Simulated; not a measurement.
Read the following structure.

Space group Fm-3m (No. 225). a = 3.720 Å, b = 3.720 Å, c = 3.720 Å, α = 90.00°, β = 90.00°, γ = 90.00°
```csv
atom,site,symmetry,x,y,z
Pt,4a,m-3m,0.0000,0.0000,0.0000
```

Q: Interpret the file: composition, symmetry and coordination.

A: The element is platinum. The symmetry is that of Fm-3m (No. 225), on a face-centred cubic lattice. This arrangement goes by the name face-centred cubic (Cu type). The cell holds four atoms. Pt is coordinated by twelve Pt in a cuboctahedral arrangement at 2.63 Å. The bonds build a three-dimensional framework.

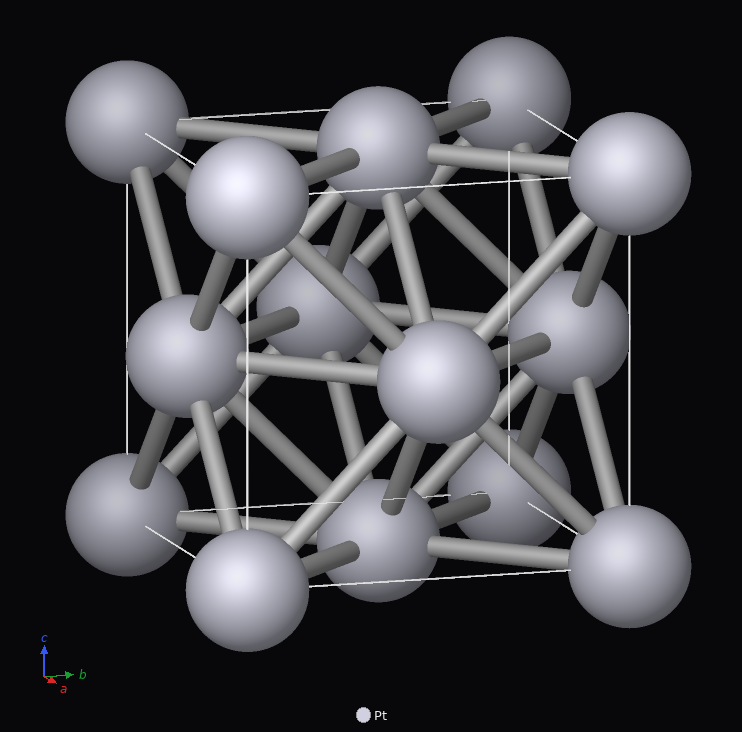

The figure gives a ball-and-stick picture of the atoms, viewed slightly off an axis. The edges of the conventional unit cell are marked. Colours: platinum light grey.

Its origin is a measured structure from the Crystallography Open Database. The cell was then strained or its atoms displaced on purpose. An electronic-structure calculation with the program was run on it.

At this level of theory the run's own cell isn't at rest (compressed, at 82 GPa), so its distances can differ from those at equilibrium, the more so the softer the solid.

The PBE single point behind this needed 5.7 s of wall time on one thread of Intel Xeon at 2.5 GHz (Skylake/Cascade Lake), with a peak memory of 0.33 GiB. The command was `dft run input.yaml --threads 1 --pin off --max-ram 2560MiB --backend cpu --events-out ev --progress --plain --runs-dir out`. The host was shared with other jobs. The program was a development build.
